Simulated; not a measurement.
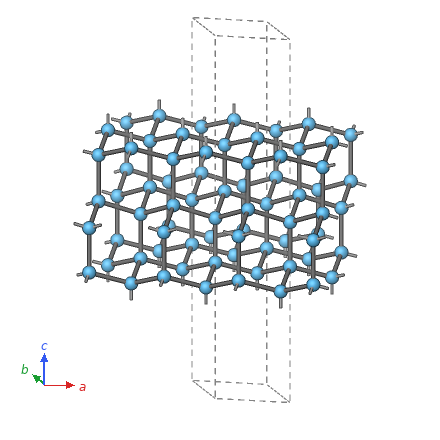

The picture shows a finite piece of the underlying net of a crystal structure, nodes on the atoms' positions. Nodes are coloured by topological kind. Edges to nodes outside the piece are drawn as stubs.

What net is this?

A uninodal 4-connected, three-periodic net. It is the dia net, known from diamond, zinc blende and cristobalite.

Give point symbol and coordination sequence.

6⁶, sequence 4, 12, 24, 42, 64.

The net was derived as follows. The compound is Ga₂AsP (space group R3m, No. 160), taken as coordinates from a relaxation with DFT PBE, scalar-relativistic, plane waves, PAW. Bonds are taken as As–Ga below 2.8 Å and Ga–P below 2.7 Å. Simplification: prune 0- and 1-connected atoms, fold 2-connected ones into links. Ga, P and As are 4-connected nodes.

Time and hardware: a run of the PBE cell relaxation behind this (4 atoms in its input) took 1.9 min on one thread of Arm Neoverse V1. The host was shared, so the time is rough. The program was a development build.
